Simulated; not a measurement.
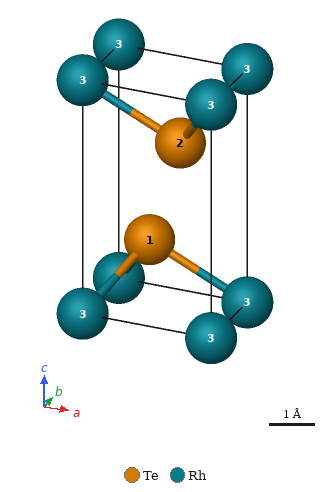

Fig. 1: The starting structure (ball-and-stick view of the cell of the calculation, seen slightly off an axis; atoms are numbered from 1 in the order of the input). An atom can appear more than once, as a periodic image. Near neighbours in the periodic cell (some may lie outside the picture): Te has 3 Rh at 2.64 Å; Rh has 6 Te at 2.64 Å.

# RhTe2: geometry relaxation (part 1 of 2)

The run: geometry relaxation of RhTe2 (P-3m1, 3 atoms in the cell). Method and program: DFT PBE, scalar-relativistic, plane waves, PAW, spin-polarised.

The structure derives from an entry of the Crystallography Open Database. Figures and captions count atoms from 1; the log counts them from 0 in places.

### The input
```yaml
crystal:
  lattice:
    - [3.9199997361, 0.0, 0.0]
    - [-1.959999868, 3.3948193543, 0.0]
    - [0.0, 0.0, 5.4099993866]
  atoms:
    - { symbol: Te, position: [0.3333333333, 0.6666666667, 0.25] }
    - { symbol: Te, position: [0.6666666667, 0.3333333333, 0.75] }
    - { symbol: Rh, position: [0.0, 0.0, 0.0], spin: 0.05 }
basis:
  ecutwfc: 420
  ecutrho_ratio: 4
kpoints:
  mp_grid: { grid: [10, 10, 6] }
hamiltonian:
  xc: pbe
scf:
  occupations: { method: gaussian, width: 0.05 }
  lower_state_search: "off"
output:
  forces: true
  stress: true
  eigenvalues: true
  populations: true
magnetization:
  spin_polarized: true
relax:
  f_tol: 0.02
  max_steps: 40
  cell: { stress_tol: 0.2, fix: [volume] }
checkpoint:
  read: start.run
  write: ck
  compress: false
  write_wavefunctions: false
  write_every: 100000
```

Launch command:
```bash
dft run input.yaml --threads 4 --pin off --max-ram 9216MiB --backend cpu --events-out ev --progress --plain --runs-dir out
```

### The program's output
```
Warning: checkpoint.read: spin seed differs: saved e7ca61defbd6…, current 4d8c0429fa8d…; the loaded state replaces the seed-built initial guess (but the starting_ns of a DFT+U solve that opens without the state's occupation matrices), so the run may converge into the producing seed's basin, or, where the symmetry group that follows from this deck's starting moments and starting_ns does not hold the saved magnetisation, lose that magnetisation at its first build. Where atoms have moved since the state was saved, this difference can also decide whether moments are moved with them. A self-consistent run of this deck without the state starts from its starting moments and, under a DFT+U term, its starting_ns
Engine: dft, aarch64-unknown-linux-gnu
Pseudopotentials: kind: paw
Pseudopotential: Te, paw, valence charge 16, recommended cutoff 420 eV (normal), Te.paw
Pseudopotential: Rh, paw, valence charge 17, recommended cutoff 420 eV (normal), Rh.paw
Functional definition: PBE
  parameter kappa = 0.804
  parameter beta = 0.06672455060314922
  exchange = pbe_x(kappa = kappa, mu = beta*pi^2/3)
  correlation = pbe_c(beta = beta)
Crystal: 3 atoms, lattice volume = 71.995 Å³
Basis set: ecut = 420 eV, 1399 PW (Γ), exchange–correlation on 54×54×80 points (8 copies of the dense FFT grid, shifted against one another)
Bands: 30, of which v1, the nominal top of the filled ones, is band 25 counted from 1 (24 counted from 0)
Symmetry: 12 space group operations
Space group: P-3m1 (ITA 164), of the structure as read, at distance tolerance 4.2e-5 Å
Magnetic group: BNS 164.85 (UNI 1315), of the structure as read, at distance tolerance 4.2e-5 Å
k-points: 72 of 600
Non-local potential: Te, projectors of the file, l = 0: 2, l = 1: 2, l = 2: 2, l = 3: 2
Non-local potential: Rh, projectors of the file, l = 0: 3, l = 1: 2, l = 2: 2, l = 3: 1
PAW form: soft (Blöchl's): semilocal exchange-correlation on the pseudo side does not see the compensation charge
PAW one-centre angular grid: Te, 590 points (default); XC on 64 Gauss nodes
PAW one-centre angular grid: Rh, 590 points (default); XC on 64 Gauss nodes
Initial density: read from a saved state, or passed on in memory by an earlier SCF of this step, an earlier step, the calling program or the single point that the run made first
Stability of the state it starts from, as read at its close in the collinear treatment: not read negative (Ritz values of 1 − χ₀K, real part plus size of imaginary part, from 0.92 to 1.0, by its mixing steps under the symmetry group of the SCF that read it); its run was given moments
Starting moments: Σ|m| = 0.05 μB on 1 of 3 sites; this step starts from the density that it was given
Initial wavefunctions: pseudopotential atomic-orbital guess
Functional: x = pbe(κ = 0.804, μ = 0.2195149727645171), c = pbe(β = 0.06672455060314922)
iter 1 solved again at ethr=1.09e-7 eV; its pass at ethr=3.10e-3 eV (dr2=5.34e-5 eV) is discarded
SCF iter   1: F=—  HF=-20363.917224 eV  |F-HF|=—  |Δ(HF+E_count)|=         —  Δρ=6.65e-7 (↑6.46e-7 ↓6.65e-7)  dr2=1.91e-9  dr2_m=3.52e-13  M=0.000 μB ∫|m|=0.000 μB  β_m=0.30  ethr=1.09e-7  ⟨swp⟩=3.9  Hψ=30071  notcnv=0
eigensolver tolerance schedule: the retry pair's looser diagonalisation over-reported the residual by 27928.32 of it (diagonalisation noise at 51.75 of the residual, at the tolerance the schedule requests for it); recorded, not acted on — ethr = c·dr2/N_el stays at c = 1.0e-1
preconditioner: auto → Kerker (q_TF=auto, 2.559 Å⁻¹)  [metal: Δε(μ)=0.007 eV  Ē_g=8.776 eV  σ=0.050 eV  W_gap=0.08  n_scr=22 (ndim 8)  ℏωp=20.1 eV  f_vac=0.012  D(μ)=2.49/eV (n_scr^D=22)]
spin=Collinear: Kerker preconditioning applied to the charge; magnetization (m = ρ↑ − ρ↓) channel mixes plain (no charge-response kernel on spin).
SCF iter   2: F=-20363.917224 eV  HF=-20363.917224 eV  |F-HF|=3.71e-10  |Δ(HF+E_count)|=   8.41e-8  Δρ=3.84e-7 (↑3.73e-7 ↓3.84e-7)  dr2=7.66e-10  dr2_m=2.18e-13  M=0.000 μB ∫|m|=0.000 μB  ethr=3.90e-12  ⟨swp⟩=7.2  Hψ=18768  notcnv=0
WARN: the starting moments were not kept: the SCF closed with an absolute magnetisation of 4.5e-7 μB, where they sum to 0.05 μB in size (1 site). That is at most 0.1 of that sum. Measured as dr2_m measures the in/out step, that magnetisation stands 3.0e-14 eV from none, at or under the dr2_threshold of 1.0e-7 eV: it is no larger than a step whose dr2_m would equal this threshold. The system may hold no moment; this SCF shows only that its start led to no more than that. This SCF took its magnetisation from a saved state (the deck's checkpoint.read, a session's seed or a resume), or from the single point or search that the run made first, and not from the starting moments. Where the run's atoms have moved since that state, how it is taken is a key of its own (checkpoint.density_extrapolation: follow_atoms, where typed, takes the whole of its magnetisation to them with its atoms, but for some exceptions; the density_extrapolation keyword of a session's seed is the same key). To be rid of a resumed run's state, run its deck in a fresh run directory. To be rid of the state of a single point that the run made first, give starting moments in the input or, where a deck that gives them still makes one, type scf.lower_state_search: off. To try another start, run it without that state.
SCF 1 converged in 2 iterations: F = -20363.917224 eV  dr2 = 7.66e-10
  greatest PAW one-centre occupation: 1.000 electrons in one spin orbital (limit 2), on the Rh atom at site 2 (counted from 0), in its partial waves of l = 0
relax step   1: F+E_penalty+E_count = -20363.91722438 eV  Δ(F+E_penalty+E_count) = +0.000e0 eV  max|allowed force component| = 3.783e-1 eV/Å  Δτ_max = 0.0000 Å  P = +3.641 GPa  Ω = 71.995 Å³  fix = [volume]  reactions: volume +3.641 GPa  (2 SCF iters, dr2 threshold 1.00e-7 eV, accepted)
Basis set: ecut = 420 eV, 1397 PW (Γ), exchange–correlation on 54×54×80 points (8 copies of the dense FFT grid, shifted against one another)
Initial density: handed on by an earlier stage of this run
Initial wavefunctions: those handed on with the density
iter 1 solved again at ethr=2.18e-5 eV; its pass at ethr=3.10e-3 eV (dr2=1.07e-2 eV) is discarded
SCF iter   1: F=—  HF=-20363.866104 eV  |F-HF|=—  |Δ(HF+E_count)|=         —  Δρ=2.80e-3 (↑2.80e-3 ↓2.79e-3)  dr2=1.10e-2  dr2_m=1.56e-7  M=-0.000 μB ∫|m|=0.000 μB  β_m=0.30  ethr=2.18e-5  ⟨swp⟩=2.0  Hψ=24168  notcnv=0
preconditioner: auto → Kerker (q_TF=auto, 2.559 Å⁻¹)  [metal: Δε(μ)=0.038 eV  Ē_g=8.532 eV  σ=0.050 eV  W_gap=0.41  n_scr=22 (ndim 8)  ℏωp=20.1 eV  f_vac=0.006  D(μ)=1.10/eV (n_scr^D=2)]
spin=Collinear: Kerker preconditioning applied to the charge; magnetization (m = ρ↑ − ρ↓) channel mixes plain (no charge-response kernel on spin).
SCF iter   2: F=—  HF=-20363.865829 eV  |F-HF|=—  |Δ(HF+E_count)|=   2.75e-4  Δρ=2.07e-3 (↑2.07e-3 ↓2.06e-3)  dr2=6.51e-3  dr2_m=8.59e-8  M=-0.000 μB ∫|m|=0.000 μB  β_m=0.65  ethr=2.18e-5  ⟨swp⟩=1.0  Hψ=4320  notcnv=0
SCF iter   3: F=—  HF=-20363.865731 eV  |F-HF|=—  |Δ(HF+E_count)|=   9.74e-5  Δρ=5.41e-4 (↑5.41e-4 ↓5.41e-4)  dr2=9.87e-4  dr2_m=4.57e-10  M=-0.000 μB ∫|m|=0.000 μB  β_m=0.60  ethr=1.33e-5  ⟨swp⟩=2.7  Hψ=7235  notcnv=0
SCF iter   4: F=—  HF=-20363.865661 eV  |F-HF|=—  |Δ(HF+E_count)|=   7.08e-5  Δρ=2.14e-4 (↑2.14e-4 ↓2.14e-4)  dr2=1.29e-4  dr2_m=1.01e-10  M=-0.000 μB ∫|m|=0.000 μB  β_m=0.78  ethr=2.02e-6  ⟨swp⟩=2.0  Hψ=4709  notcnv=0
SCF iter   5: F=—  HF=-20363.865674 eV  |F-HF|=—  |Δ(HF+E_count)|=   1.37e-5  Δρ=6.30e-5 (↑6.29e-5 ↓6.30e-5)  dr2=1.59e-5  dr2_m=3.29e-11  M=0.000 μB ∫|m|=0.000 μB  β_m=0.82  ethr=2.63e-7  ⟨swp⟩=2.5  Hψ=6053  notcnv=0
SCF iter   6: F=—  HF=-20363.865678 eV  |F-HF|=—  |Δ(HF+E_count)|=   3.92e-6  Δρ=2.85e-5 (↑2.84e-5 ↓2.85e-5)  dr2=3.88e-6  dr2_m=4.51e-12  M=0.000 μB ∫|m|=0.000 μB  β_m=0.91  ethr=3.25e-8  ⟨swp⟩=2.7  Hψ=7490  notcnv=0
SCF iter   7: F=—  HF=-20363.865680 eV  |F-HF|=—  |Δ(HF+E_count)|=   1.50e-6  Δρ=8.61e-6 (↑8.61e-6 ↓8.61e-6)  dr2=3.55e-7  dr2_m=1.03e-13  M=-0.000 μB ∫|m|=0.000 μB  β_m=0.95  ethr=7.93e-9  ⟨swp⟩=2.0  Hψ=5618  notcnv=0
SCF iter   8: F=-20363.865680 eV  HF=-20363.865680 eV  |F-HF|=6.91e-10  |Δ(HF+E_count)|=   7.38e-8  Δρ=2.55e-6 (↑2.55e-6 ↓2.55e-6)  dr2=3.76e-8  dr2_m=2.98e-14  M=-0.000 μB ∫|m|=0.000 μB  ethr=6.12e-10  ⟨swp⟩=5.2  Hψ=15715  notcnv=0
the starting moments were not kept: the SCF closed with an absolute magnetisation of 1.0e-7 μB, where they sum to 0.05 μB in size (1 site). That is at most 0.1 of that sum. Measured as dr2_m measures the in/out step, that magnetisation stands 1.4e-15 eV from none, at or under the dr2_threshold of 3.0e-7 eV: it is no larger than a step whose dr2_m would equal this threshold.
SCF 2 converged in 8 iterations: F = -20363.865680 eV  dr2 = 3.76e-8
relax step   2: F+E_penalty+E_count = -20363.86567984 eV  Δ(F+E_penalty+E_count) = +5.154e-2 eV  max|allowed force component| = 8.246e-1 eV/Å  Δτ_max = 0.1198 Å  P = -1.097 GPa  Ω = 71.995 Å³  fix = [volume]  (8 SCF iters, dr2 threshold 3.00e-7 eV, rejected (line search))
iter 1 solved again at ethr=1.18e-5 eV; its pass at ethr=3.10e-3 eV (dr2=5.77e-3 eV) is discarded
SCF iter   1: F=—  HF=-20363.934395 eV  |F-HF|=—  |Δ(HF+E_count)|=         —  Δρ=1.94e-3 (↑1.94e-3 ↓1.94e-3)  dr2=5.12e-3  dr2_m=7.48e-9  M=0.000 μB ∫|m|=0.000 μB  β_m=0.30  ethr=1.18e-5  ⟨swp⟩=2.0  Hψ=23900  notcnv=0
preconditioner: auto → Kerker (q_TF=auto, 2.559 Å⁻¹)  [metal: Δε(μ)=0.020 eV  Ē_g=8.691 eV  σ=0.050 eV  W_gap=0.22  n_scr=22 (ndim 8)  ℏωp=20.1 eV  f_vac=0.011  D(μ)=1.52/eV (n_scr^D=8)]
spin=Collinear: Kerker preconditioning applied to the charge; magnetization (m = ρ↑ − ρ↓) channel mixes plain (no charge-response kernel on spin).
SCF iter   2: F=—  HF=-20363.934215 eV  |F-HF|=—  |Δ(HF+E_count)|=   1.80e-4  Δρ=1.43e-3 (↑1.43e-3 ↓1.42e-3)  dr2=3.03e-3  dr2_m=4.12e-9  M=0.000 μB ∫|m|=0.000 μB  β_m=0.65  ethr=1.04e-5  ⟨swp⟩=1.0  Hψ=4320  notcnv=0
SCF iter   3: F=—  HF=-20363.934056 eV  |F-HF|=—  |Δ(HF+E_count)|=   1.60e-4  Δρ=3.96e-4 (↑3.95e-4 ↓3.96e-4)  dr2=5.62e-4  dr2_m=2.84e-11  M=0.000 μB ∫|m|=0.000 μB  β_m=0.59  ethr=6.19e-6  ⟨swp⟩=2.6  Hψ=7082  notcnv=0
SCF iter   4: F=—  HF=-20363.934006 eV  |F-HF|=—  |Δ(HF+E_count)|=   4.99e-5  Δρ=1.47e-4 (↑1.47e-4 ↓1.47e-4)  dr2=6.01e-5  dr2_m=6.98e-12  M=0.000 μB ∫|m|=0.000 μB  β_m=0.79  ethr=1.15e-6  ⟨swp⟩=2.0  Hψ=4644  notcnv=0
SCF iter   5: F=—  HF=-20363.934011 eV  |F-HF|=—  |Δ(HF+E_count)|=   5.39e-6  Δρ=3.86e-5 (↑3.86e-5 ↓3.86e-5)  dr2=6.52e-6  dr2_m=1.49e-12  M=-0.000 μB ∫|m|=0.000 μB  β_m=0.90  ethr=1.23e-7  ⟨swp⟩=2.2  Hψ=5563  notcnv=0
SCF iter   6: F=—  HF=-20363.934013 eV  |F-HF|=—  |Δ(HF+E_count)|=   1.72e-6  Δρ=1.57e-5 (↑1.57e-5 ↓1.57e-5)  dr2=1.53e-6  dr2_m=4.18e-14  M=-0.000 μB ∫|m|=0.000 μB  β_m=0.95  ethr=1.33e-8  ⟨swp⟩=2.8  Hψ=7361  notcnv=0
SCF iter   7: F=—  HF=-20363.934012 eV  |F-HF|=—  |Δ(HF+E_count)|=   9.35e-7  Δρ=5.24e-6 (↑5.24e-6 ↓5.24e-6)  dr2=1.49e-7  dr2_m=6.47e-15  M=-0.000 μB ∫|m|=0.000 μB  β_m=0.97  ethr=3.12e-9  ⟨swp⟩=2.1  Hψ=5828  notcnv=0
SCF iter   8: F=—  HF=-20363.934012 eV  |F-HF|=—  |Δ(HF+E_count)|=   2.53e-8  Δρ=1.93e-6 (↑1.93e-6 ↓1.93e-6)  dr2=2.20e-8  dr2_m=1.36e-15  M=0.000 μB ∫|m|=0.000 μB  β_m=0.99  ethr=3.04e-10  ⟨swp⟩=2.1  Hψ=5698  notcnv=0
SCF iter   9: F=—  HF=-20363.934012 eV  |F-HF|=—  |Δ(HF+E_count)|=   8.51e-9  Δρ=6.96e-7 (↑6.95e-7 ↓6.96e-7)  dr2=1.53e-9  dr2_m=1.04e-16  M=0.000 μB ∫|m|=0.000 μB  β_m=0.99  ethr=4.50e-11  ⟨swp⟩=2.0  Hψ=5760  notcnv=0
SCF iter  10: F=-20363.934012 eV  HF=-20363.934012 eV  |F-HF|=8.37e-11  |Δ(HF+E_count)|=   1.54e-9  Δρ=2.49e-7 (↑2.49e-7 ↓2.49e-7)  dr2=1.12e-10  dr2_m=6.74e-18  M=0.000 μB ∫|m|=0.000 μB  ethr=1.00e-12  ⟨swp⟩=4.8  Hψ=13576  notcnv=0
the starting moments were not kept: the SCF closed with an absolute magnetisation of 2.2e-9 μB, where they sum to 0.05 μB in size (1 site). That is at most 0.1 of that sum. Measured as dr2_m measures the in/out step, that magnetisation stands 4.5e-19 eV from none, at or under the dr2_threshold of 4.8e-10 eV: it is no larger than a step whose dr2_m would equal this threshold.
SCF 3 converged in 10 iterations: F = -20363.934012 eV  dr2 = 1.12e-10
```

The PBE fixed-volume relaxation behind this (3 atoms in its input) took 15 s on 4 threads of Arm Neoverse V2, with a peak memory of 0.54 GiB. The host was shared, and the program was a development build.
